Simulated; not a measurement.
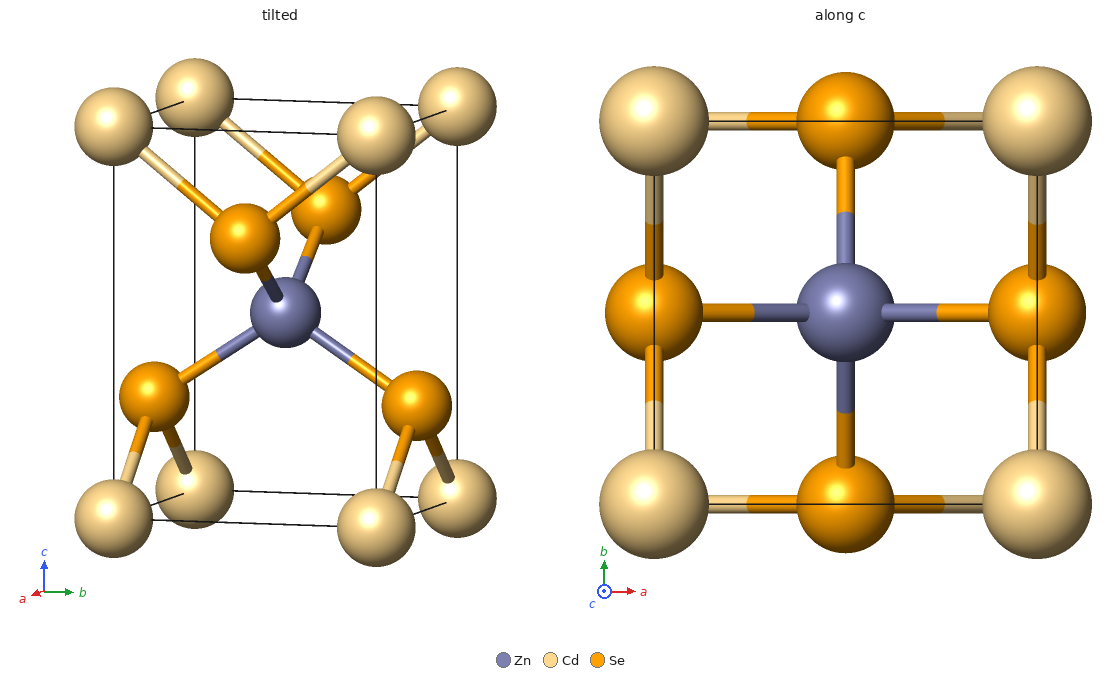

Shown here is a ball-and-stick view of the crystal, taken slightly off an axis and along the c axis. One conventional unit cell is framed, with atoms on its boundary repeated.

ZnCdSe2, space group P-4m2 (No. 115), a = 4.150 Å, b = 4.150 Å, c = 5.957 Å, α = 90.00°, β = 90.00°, γ = 90.00°. The model was built from a structure listed in the Materials Project. Earlier steps of the study may have refined or changed the cell and positions. The program was used for an electronic-structure calculation on it.

This one geometry was computed with an electronic-structure code (DFT, plane waves, PAW) at six levels of theory: r2SCANh, PBE with spin-orbit coupling, LDA, r2SCAN, PBE0 and PBE. It was relaxed beforehand with r2SCAN.

> Which level gives the highest pressure at this volume, and what does that say about its equilibrium volume?

Highest: PBE with spin-orbit coupling (1.7 GPa) and PBE (1.8 GPa), which points to the largest equilibrium volume. Lowest, with the smallest volume: LDA (-3.3 GPa). Levels within 0.5 GPa of each other can't be told apart.

> How does the band gap change with the level of theory?

LDA: a gap of 0.52 eV, direct; PBE with spin-orbit coupling: a gap of 0.67 eV, direct; PBE: a gap of 0.79 eV, direct; r2SCAN: a gap of 1.30 eV, direct; r2SCANh: a gap of 1.87 eV, direct; PBE0: a gap of 2.43 eV, direct.

> Collect the results in a table.

| level | cutoff (eV) | k-mesh of the run's cell | gap (eV) | pressure (GPa) |
| --- | --- | --- | --- | --- |
| r2SCANh | 500 | 4×4×4 | 1.87 | -0.1 |
| PBE with spin-orbit coupling | 420 | 6×6×4 | 0.67 | 1.7 |
| LDA | 420 | 6×6×4 | 0.52 | -3.3 |
| r2SCAN | 500 | 6×6×4 | 1.30 | 0.0 |
| PBE0 | 420 | 4×4×4 | 2.43 | 0.6 |
| PBE | 420 | 6×6×4 | 0.79 | 1.8 |

Gaps are taken on the k-mesh, the band path or extra points of each run.

Time and hardware: 6 timed runs behind this (inputs of 4 atoms) took 3.2 to 99 s of wall time each (median 14 s), on 2 threads of Intel Xeon 6975P-C (Granite Rapids). Among them: LDA single point, 3.2 s; PBE band structure, 6.1 s; r2SCAN single point, 7.4 s; PBE0 single point, 75 s; r2SCANh single point, 99 s. Launch command: `dft run input.yaml --threads 2 --pin off --max-ram 2211MiB --backend cpu --events-out ev --progress --plain --runs-dir out`. This isn't a like-for-like benchmark. The hosts were shared, so the times are rough. The program was a development build.
